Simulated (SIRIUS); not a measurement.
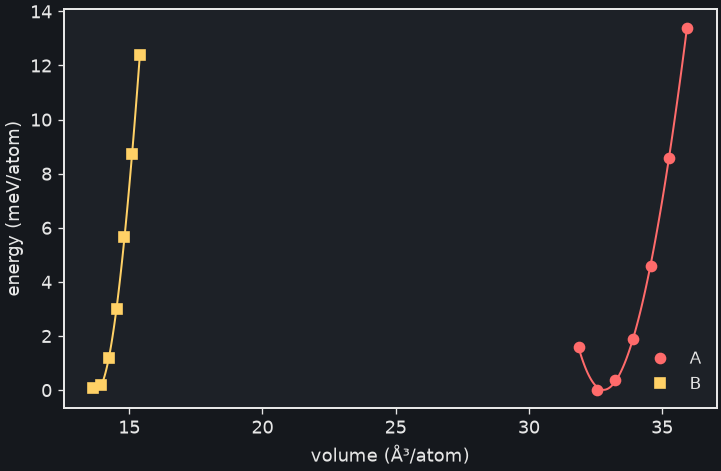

The figure compares two calculations of the energy against volume, each curve from its own zero. The first is for NaI, space group Fm-3m (No. 225).

The cell holds 2 atoms.

Method: all-electron LAPW DFT, no spin polarisation; energies at scaled volumes of the given cell, shape and fractions fixed, counted from the fit's minimum, third-order Birch-Murnaghan fit (SIRIUS 7.12.0). Level: PBEsol.

- k mesh: 7×7×7
- occupations: Fermi–Dirac
- smearing width: 0.05 eV
- potentials: all electron FP LAPW
- program settings: basis apw+lo standard, gk cutoff 3.41 1/bohr, pw cutoff 20 1/bohr

In the second, I is replaced by H on all its sites, which gives NaH in the same structure. The second calculation uses k mesh 9×9×9.

Q: Which of A and B is the second calculation, and what did the change do?

A: B. The equilibrium volume falls from 32.81 to 13.78 Å³/atom (−58 %) and the bulk modulus rises from 17.5 to 27.6 GPa (+58 %).

V0 and the bulk modulus come from third-order Birch–Murnaghan fits.

Run times: of two timed runs behind this (PBEsol equation of state; inputs of 2 atoms), the shorter needed 3.1 min of wall time and the longer 5.2 min, on one thread of Arm Neoverse V2 or Intel Xeon Platinum 8259CL (Skylake/Cascade Lake). The hosts were shared with other jobs.
